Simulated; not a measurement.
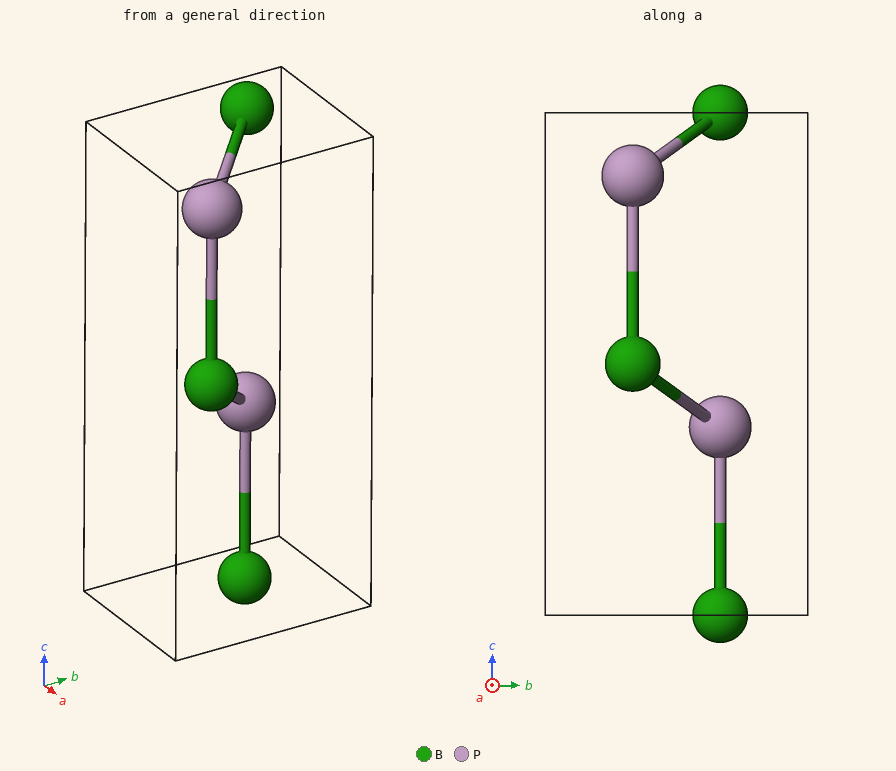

The image is a ball-and-stick drawing of a crystal, viewed from a general direction and along the a axis. The wireframe shows the unit cell.

Bonds shown: B–P up to 2.22 Å (cut-off distances).

Question: What is the formula unit?

Answer: BP. The cell holds 2 B, 2 P, counting shared atoms by their share.

Question: Does the bonding give isolated units, chains, sheets or a framework?

Answer: The bonds build a three-dimensional framework.

Question: If the small displacements are ignored, what structure is it?

Answer: Strictly the space group is Cc (No. 9, within 0.01 Å). It is a distorted form of a primitive hexagonal structure, space group P6_3mc (No. 186) within 0.25 Å: wurtzite.

The cell started as a structure listed in the Materials Project. The cell was then strained or its atoms displaced on purpose. The program was used for an electronic-structure calculation on it.

At this level of theory the cell isn't at rest (stretched, at -5 GPa), so its distances can differ from those at equilibrium, the more so the softer the solid.

Timing: the LDA single point behind this (4 atoms in its input) took 4.1 s of wall time on one thread of Intel Xeon 6975P-C (Granite Rapids), with a peak memory of 0.44 GiB. The host was shared, so the time is rough. The program was a development build.
